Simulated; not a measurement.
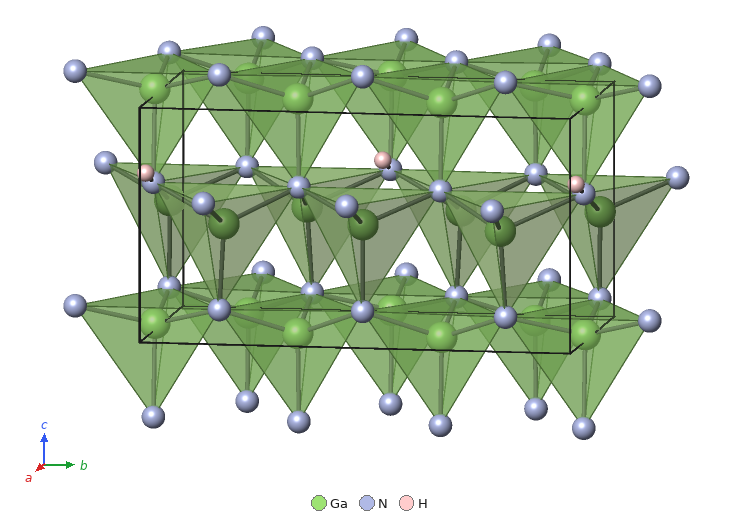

Polyhedral representation of a periodic structure, projected slightly off an axis. Atoms at the boundary of the conventional unit cell (the box) are drawn once for each face, edge or corner they touch. Some neighbours outside the box are added.

Lattice parameters: a = 5.57 Å, b = 9.66 Å, c = 5.24 Å, α = 90.00°, β = 90.00°, γ = 90.00°.

The composition is Ga6HN6.

Q: What are the crystal system and the lattice centring?

A: Base-centred monoclinic.

Q: Give the coordination environment of H.

A: One N at about 1.0 Å.

Q: How many neighbours does Ga have, and of what kind?

A: Each Ga has four N in a distorted tetrahedral arrangement at about 1.9 to 2.2 Å.

Q: How do the bonded atoms link up through the crystal?

A: The bonds build a three-dimensional framework.

Q: Describe the polyhedral units and how they are joined.

A: The polyhedra are GaN4 tetrahedra; they share corners.

Origin of the cell: a structure listed in the Materials Project, repeated into a supercell with a point defect put in. Later steps of the study changed the cell or its atoms. A calculation with the program used it as input.

A run of the PBE path search behind this (13 atoms in its input) took 6.9 min on 4 threads of Arm Neoverse N1, with a peak memory of 1.1 GiB. Command: `dft run input.yaml --threads 4 --pin off --max-ram 8192MiB --backend cpu --events-out ev --progress --plain --runs-dir out`. The host was shared, so the time is rough. The program was a development build.
